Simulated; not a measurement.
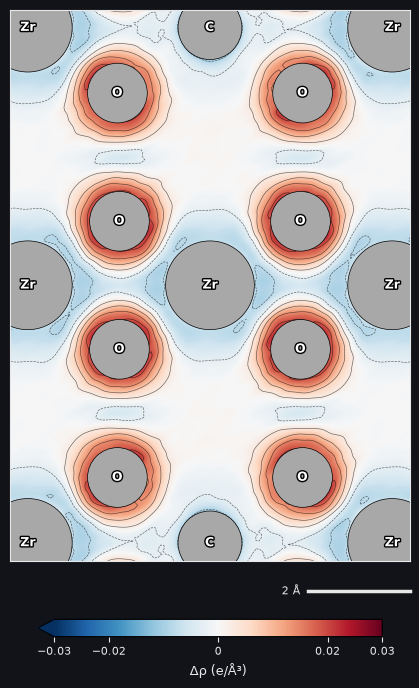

Zr₇CO₁₆ (cell with a defect). Difference of the valence pseudo-densities of two functionals at the same geometry, on the (101̄) plane of the calculation cell: one of PBE and r2SCAN less the other.

Both computed with an electronic-structure code (plane waves, PAW), on the same k-point mesh. Grey discs cover the atomic cores.

**Which was subtracted from which, and what does the map show?**

It is r2SCAN less PBE. Against PBE, r2SCAN gives less density around C (−0.004 e/Å³ on average at 0.8 Å from the nucleus), less density around Zr (−0.006 e/Å³ on average at 1.2 Å from the nucleus), more density around O (+0.014 e/Å³ on average at 0.7 Å from the nucleus) and a change of −0.006 e/Å³ at the midpoint of Zr–O.

Cost: of two timed runs behind this (inputs of 24 atoms), the shorter took 17 s of wall time and the longer 21 s, on one thread of Intel Xeon 6975P-C (Granite Rapids). The hosts were shared, and the program was a development build.
